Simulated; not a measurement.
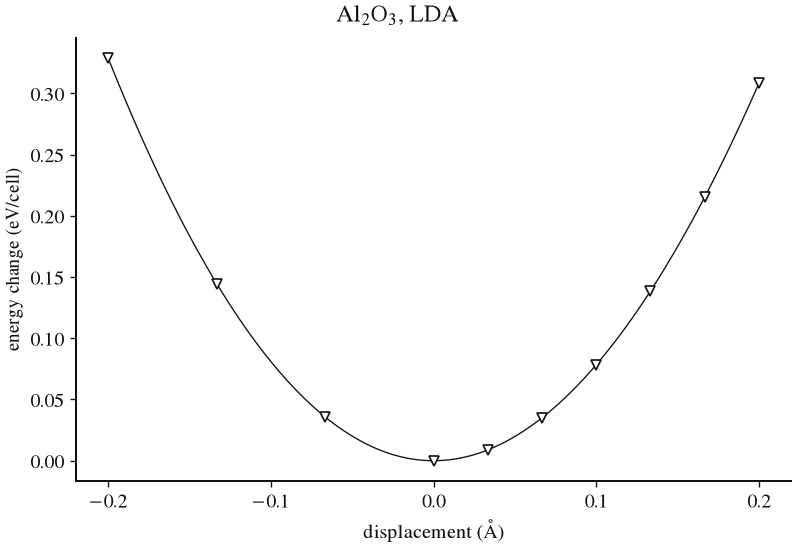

The picture above shows the energy change against displacement for Al₂O₃, space group R-3 (No. 148).

Starting cell:
```yaml
crystal:
  lattice:
    - [2.38566, 1.37736, 4.43090]
    - [-2.38566, 1.37736, 4.43090]
    - [0.00000, -2.75473, 4.43090]
  atoms:
    - { symbol: Al, position: [0.00000, 0.00000, 0.00000] }
    - { symbol: Al, position: [0.50000, 0.50000, 0.50000] }
    - { symbol: Al, position: [0.69367, 0.69367, 0.69367] }
    - { symbol: Al, position: [0.30633, 0.30633, 0.30633] }
    - { symbol: O, position: [0.39552, 0.10868, 0.72085] }
    - { symbol: O, position: [0.89132, 0.27915, 0.60448] }
    - { symbol: O, position: [0.27915, 0.60448, 0.89132] }
    - { symbol: O, position: [0.72085, 0.39552, 0.10868] }
    - { symbol: O, position: [0.10868, 0.72085, 0.39552] }
    - { symbol: O, position: [0.60448, 0.89132, 0.27915] }
```

Method: one atom of a crystal moved along a line, all else fixed, by plane-wave density functional theory with PAW datasets, free energies less that of the undisturbed cell, pressure positive in compression; scalar-relativistic. Level: LDA, no spin polarisation.

- wave cutoff: 420 eV
- k mesh: 6×6×6
- occupations: Gaussian
- smearing width: 0.05 eV
- k shift: (0, 0, 0) (mesh steps)
- start: relaxed
- moved atom: 5
- direction: (0, 0, 1) (Cartesian unit vector)

From this curve and the settings, what does the calculation give for the force along the direction (sum over moved atoms), pressure and gap on the k mesh at the same points?

The force along the direction (sum over moved atoms) falls from 3.34 eV/Å at displacement −0.2000 Å to −3.03 eV/Å at 0.2000 Å, and changes sign near 0.000 Å. The pressure falls from 3.530 GPa at displacement −0.2000 Å to −1.253 GPa at 0.2000 Å, and changes sign near −0.001 Å. The gap on the k mesh stays open and runs from 6.053 eV at displacement −0.2000 Å to 5.937 eV at 0.2000 Å, with its largest value, 6.177 eV, at 0.0000 Å.

```tsv
displacement (Å)	force along the direction (sum over moved atoms) (eV/Å)	pressure (GPa)	gap on the k mesh (eV)
-0.2000	3.34	3.530	6.053
-0.1333	2.19	2.103	6.132
-0.0667	1.08	0.922	6.170
0.0000	0.00	-0.010	6.177
0.0333	-0.53	-0.380	6.160
0.0667	-1.05	-0.686	6.137
0.1000	-1.55	-0.927	6.100
0.1333	-2.05	-1.101	6.053
0.1667	-2.55	-1.210	5.998
0.2000	-3.03	-1.253	5.937
```

Cost: 10 of the runs behind this (LDA single point; inputs of 10 atoms) needed 2.8 to 13 s of wall time each (median 13 s), on 2 threads of AMD EPYC 7R43 (Zen 3) or virtual AMD Turin (Zen 5). Launch command: `dft run input.yaml --threads 2 --pin off --max-ram 5120MiB --backend cpu --events-out ev --progress --plain --runs-dir out`. The hosts were shared, and the program was a development build.
